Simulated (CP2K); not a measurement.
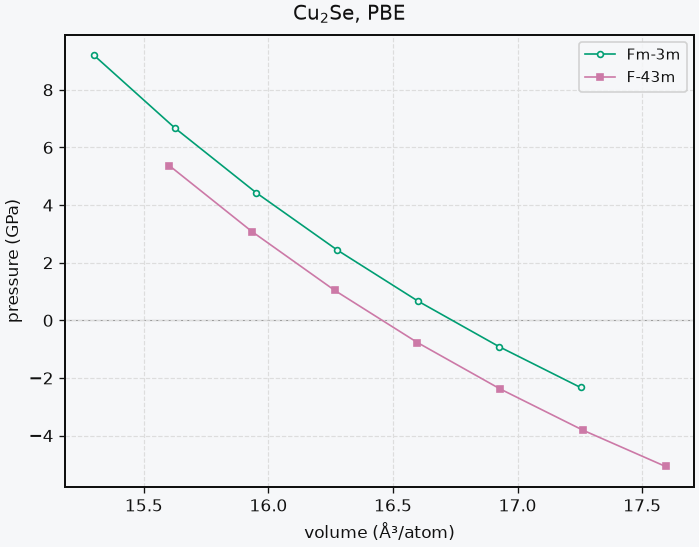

How it was computed, with CP2K 2026.2: DFT in Gaussian orbitals with a plane-wave density, no spin polarisation; energies at scaled volumes of the given cell, shape and fractions fixed, counted from the fit's minimum, third-order Birch-Murnaghan fit. Level: PBE.

```
       setting                        value
        k mesh                        8×8×8
   occupations                  Fermi–Dirac
smearing width                      0.05 eV
    potentials  GTH PBE with UZH TZVP basis
density cutoff                      6123 eV
```

**Figure.** Pressure against volume, with one curve for each structure, for Cu₂Se.

The fitted equilibrium volumes, smallest first, are F-43m 16.452, Fm-3m 16.733 Å³/atom. The fitted bulk moduli, smallest first, are Fm-3m 82.1, F-43m 89.0 GPa. For Fm-3m, the pressure falls from 9.20 GPa at volume 15.30 Å³/atom to −2.33 GPa at 17.25 Å³/atom, and changes sign near 16.74 Å³/atom. For F-43m, the pressure falls from 5.37 GPa at volume 15.60 Å³/atom to −5.07 GPa at 17.59 Å³/atom, and changes sign near 16.46 Å³/atom.

Timing: of two timed runs behind this (PBE equation of state; inputs of 3 atoms), the shorter took 10 min of wall time and the longer 18 min, on one thread of Arm Neoverse V1 or Intel Xeon 6975P-C (Granite Rapids). The hosts were shared with other jobs.
